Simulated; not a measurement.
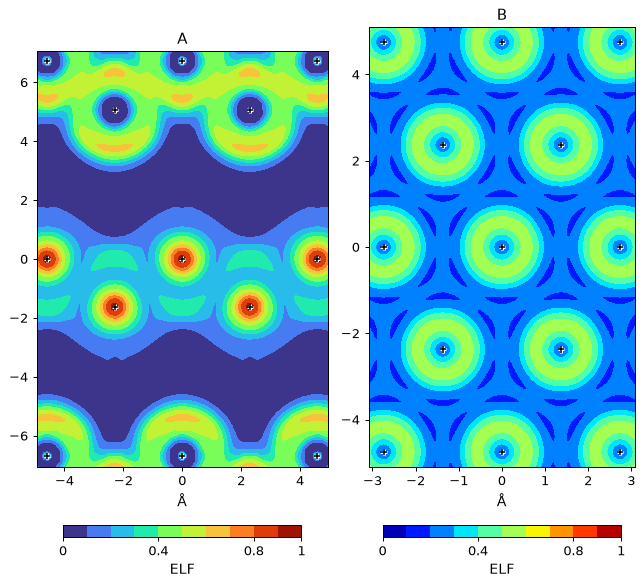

The ELF of 2 systems, each on a plane through atoms (crosses mark nuclei in the plane).

Level of theory: DFT PBEsol, scalar-relativistic, plane waves, PAW.

System 1: CdTe (interface cell), the (010) plane of the calculation cell. 

System 2: Pd, the (111) plane of the conventional cell. Space group Fm-3m; a cell that goes back to a database of computed crystals (as listed there, or changed since), not necessarily the ambient phase.

```xyz
4
Lattice="3.8750 0.0000 0.0000 0.0000 3.8750 0.0000 0.0000 0.0000 3.8750" Properties=species:S:1:pos:R:3 pbc="T T T"
Pd    0.0000    0.0000    0.0000
Pd    1.9375    1.9375    0.0000
Pd    1.9375    0.0000    1.9375
Pd    0.0000    1.9375    1.9375
```

**Which map belongs to which system?**

Panel A is system 1, CdTe: the plane holds Cd and Te. Te–Te (2.84 Å): the ELF reaches about 0.55 near the midpoint. Panel B is system 2, Pd: the plane holds Pd. Pd–Pd (2.74 Å): the ELF is about 0.20 at the midpoint; no shared electron pair shows on this line.

Time and hardware: of two timed runs behind this (PBEsol cell relaxation), the shorter took 2 s of wall time and the longer 75 s, on 2 to 4 threads of Intel Xeon 6975P-C (Granite Rapids). The hosts were shared with other jobs. The program was a development build.
